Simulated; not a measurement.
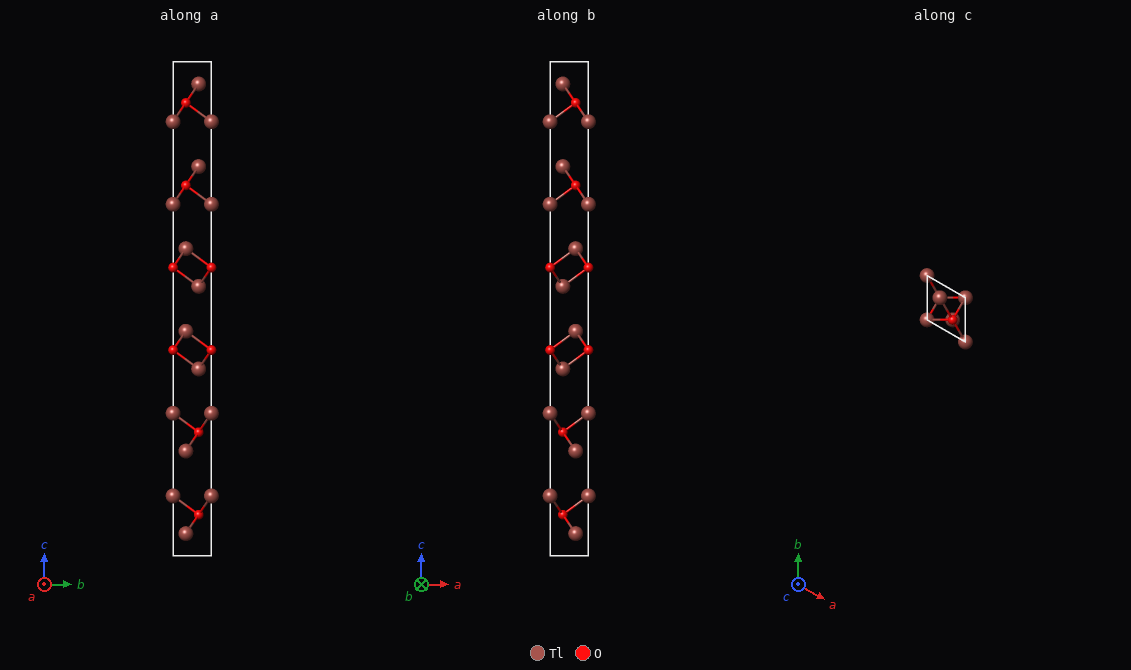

An orthographic ball-and-stick view of the structure, along the a axis, along the b axis and along the c axis. Thin lines show the conventional unit cell, with boundary atoms drawn in all their periodic places.

Connected in the drawing: O–Tl up to 2.74 Å (cut-off distances).

The composition is Tl2O.

Question: What are the neighbours of Tl?

Answer: Three O in a trigonal pyramidal arrangement.

Question: What kind of network do the bonds form?

Answer: The contacts within bonding distance build Tl2O layers parallel to (001).

Starting structure: a structure as deposited in the Crystallography Open Database. Earlier steps of the study may have refined or changed the cell and positions. It was the input of a calculation with the program.

Timing: the run behind this (6 atoms in its input, 2 SCF iterations) took 1.7 min of wall time on one thread of Arm Neoverse V2. The host was shared, so the time is rough. The program was a development build.
